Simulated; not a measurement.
System: Ti₅Al₂C₃, space group R-3m (No. 166).

Input file:
```
crystal:
  lattice:
    - [1.5109939244, 0.8723727494, 15.9340018483]
    - [-1.5109939244, 0.8723727494, 15.9340018483]
    - [0.0, -1.7447454975, 15.9340018483]
  atoms:
    - { symbol: Ti, position: [0.5, 0.5, 0.5] }
    - { symbol: Ti, position: [0.7844998586, 0.7844998586, 0.7844998586] }
    - { symbol: Ti, position: [0.690312533, 0.690312533, 0.690312533] }
    - { symbol: Ti, position: [0.309687467, 0.309687467, 0.309687467] }
    - { symbol: Ti, position: [0.2155001414, 0.2155001414, 0.2155001414] }
    - { symbol: Al, position: [0.596054237, 0.596054237, 0.596054237] }
    - { symbol: Al, position: [0.403945763, 0.403945763, 0.403945763] }
    - { symbol: C, position: [0.8599287842, 0.8599287842, 0.8599287842] }
    - { symbol: C, position: [0.1400712158, 0.1400712158, 0.1400712158] }
    - { symbol: C, position: [0.0, 0.0, 0.0] }
basis:
  ecutwfc: 420
kpoints:
  mp_grid: { grid: [12, 12, 12] }
hamiltonian:
  xc: lda
scf:
  occupations: { method: fermi_dirac, width: 0.15 }
output:
  forces: true
  stress: true
  eigenvalues: true
elastic:
  mode: clamped_ion
  amplitude: 0.005
  stencil: two_point
```

Command:
```bash
dft run input.yaml --threads 4 --pin off --max-ram 12288MiB --backend cpu --events-out ev --progress --plain --runs-dir out
```

Method: elastic stress-strain coefficients at zero temperature from small strains of the given cell, Voigt order xx yy zz yz xz xy, Cartesian axes of the cell vectors; plane waves with PAW datasets, Γ-centred k mesh. Level: LDA, no spin polarisation.

- wave cutoff: 420 eV
- k mesh: 12×12×12
- occupations: Fermi–Dirac
- smearing width: 0.15 eV
- ions: clamped
- strain amplitude: 0.005

Describe the result: the Young's modulus as a function of direction in the xy, xz and yz planes.

Over all directions E runs from 326 to 391 GPa, a ratio of 1.20. E is 341 GPa along x, 341 GPa along y and 326 GPa along z, and 375 GPa along the body diagonal x + y + z. The Hill averages are K = 194 GPa and G = 153 GPa with the ions clamped, Poisson's ratio 0.19; K/G = 1.27, below Pugh's empirical 1.75, a sign of brittle behaviour.

Stiffness matrix C (GPa), Voigt order:
|  | xx | yy | zz | yz | xz | xy |
| --- | --- | --- | --- | --- | --- | --- |
| xx | 381.6 | 87.9 | 108.2 | −4.2 | 0.0 | 0.0 |
| yy | 87.9 | 381.6 | 108.2 | 4.2 | 0.0 | 0.0 |
| zz | 108.2 | 108.2 | 376.1 | 0.0 | 0.0 | 0.0 |
| yz | −4.2 | 4.2 | 0.0 | 170.9 | 0.0 | 0.0 |
| xz | 0.0 | 0.0 | 0.0 | 0.0 | 170.9 | −4.2 |
| xy | 0.0 | 0.0 | 0.0 | 0.0 | −4.2 | 146.9 |

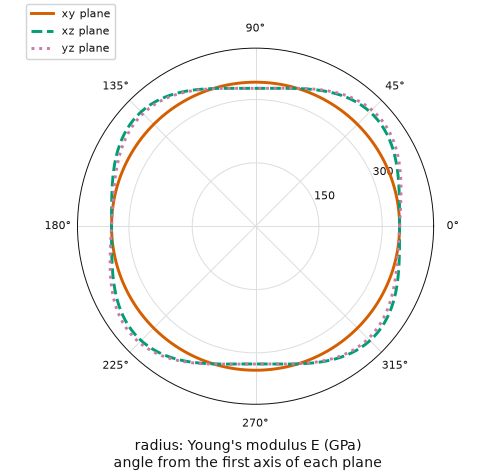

Limits of the calculation: metal sensitive to the k mesh.

Timing: a run of the LDA elastic-constant calculation behind this (10 atoms in its input) took 7.9 min (wall time) on 4 threads of Intel Xeon Platinum 8259CL (Skylake/Cascade Lake), with a peak memory of 3.1 GiB. The host was shared with other jobs. The program was a development build.
